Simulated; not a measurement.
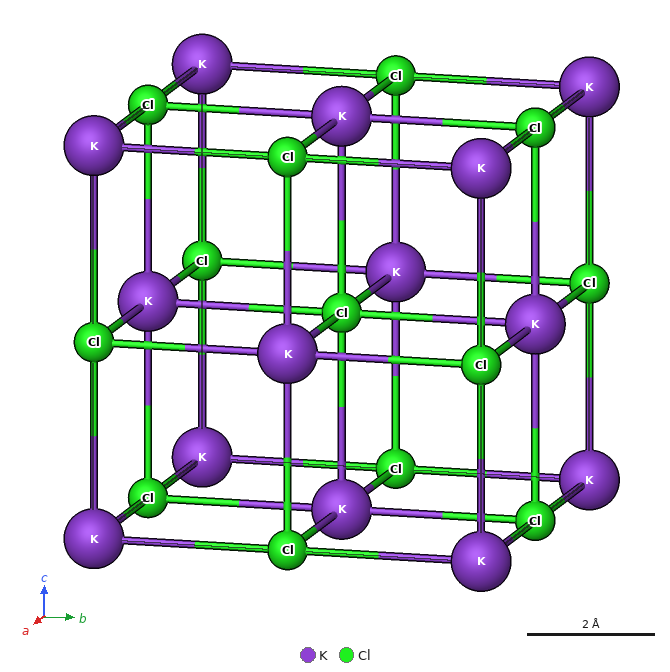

A ball-and-stick rendering, viewed slightly off an axis. The parallelepiped is the conventional unit cell. Cell: a = 6.38 Å, b = 6.38 Å, c = 6.38 Å, α = 90.00°, β = 90.00°, γ = 90.00°.

The starting point was a structure as deposited in the Crystallography Open Database. Earlier steps of the study may have refined or changed the cell and positions. It was run through an electronic-structure code as a DFT input.

### Describe the arrangement of the atoms.

The solid is KCl. Its lattice is face-centred cubic, its space group Fm-3m (No. 225). The arrangement is known as rock salt (NaCl type). With Z = 4, the cell contains 4 K, 4 Cl. Each K atom is coordinated by six Cl in an octahedral arrangement at about 3.2 Å. About every Cl there are six K in an octahedral arrangement at about 3.2 Å. The bonds build a three-dimensional framework.

The calculation: unnamed code, DFT PBE, scalar-relativistic, plane waves, PAW, with wavefunction cutoff 420 eV, k-points about 0.28 Å⁻¹ apart, Gaussian smearing of 0.02 eV, no spin polarisation.

### Metal or not?

An insulator at this level, with a gap of 5.05 eV, direct.

### What does a Bader analysis give?

K +0.84 e; Cl -0.84 e.

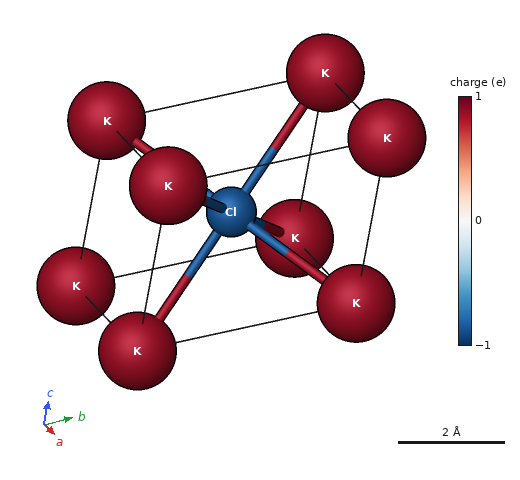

The atoms coloured by those charges. The run's cell of 2 atoms is drawn, so axes and origin can differ from the first picture.

### Is the structure in equilibrium?

Yes. All forces vanish to within 0.01 eV/Å. The pressure is 0.0 GPa, close to zero.

A run of the PBE single point behind this (2 atoms in its input) took 9.6 s of wall time on one thread of Arm Neoverse V1, with a peak memory of 0.3 GiB. Command: `dft run input.yaml --threads 1 --pin off --max-ram 2560MiB --backend cpu --events-out ev --progress --plain --runs-dir out`. The host was shared with other jobs. The program was a development build.
